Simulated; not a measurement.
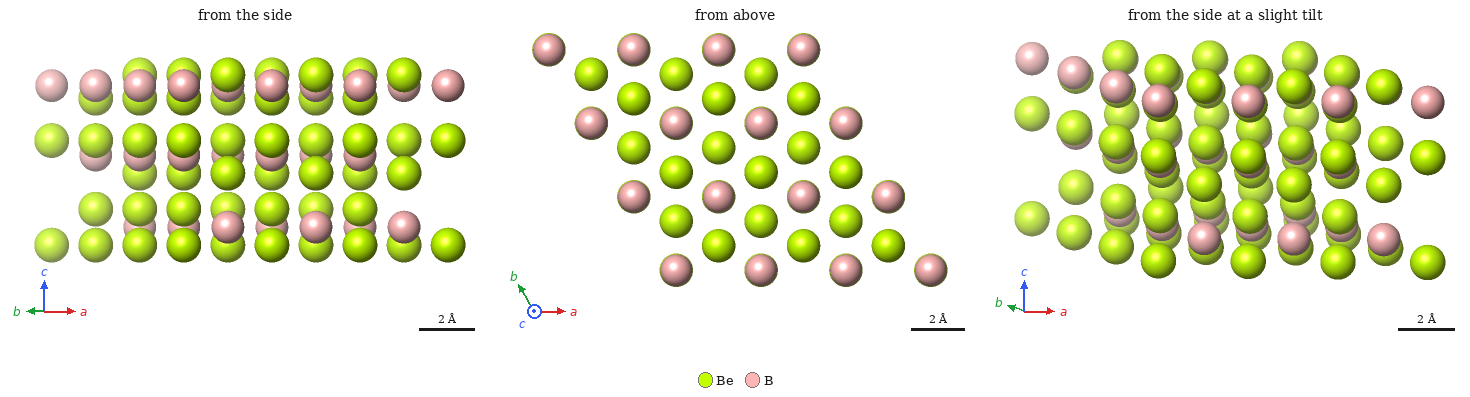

A spheres-only picture of a periodic slab, seen from the side, from above and from the side at a slight tilt. The surface normal points up in side views; the vacuum is left out. 3×3 cells are drawn in the plane, with atoms at the edges repeated.

The cell holds 6 Be, 3 B. The slab was cut from bulk Be2B (Fm-3m).

What height do the atoms span?

About 6 Å from the lowest to the highest atom.

What is the orientation of the surface?

(1 1 1).

Level of theory: DFT PBE, scalar-relativistic, plane waves, PAW. Settings were 420 eV cutoff, a 9×9×1 sampling of the Brillouin zone, Gaussian smearing of 0.1 eV, no spin polarisation.

State the work functions.

4.02 eV at the top and 3.74 eV at the bottom.

Starting structure: a structure based on an entry of the Crystallography Open Database, from which, or from its relaxed cell, a slab was cut. The atoms were relaxed in a fixed cell with DFT PBE, scalar-relativistic, plane waves, PAW, but for four held in place.

Some atoms or directions were held in place while the rest relaxed, and force components of up to 1.2 eV/Å remain.

A run of the PBE relaxation behind this (9 atoms in its input) took 20 s of wall time on one thread (processor not recorded). Launch command: `dft run input.yaml --threads 1 --pin off --max-ram 3072MiB --backend cpu --events-out ev --progress --plain --runs-dir out`. The program was a development build.
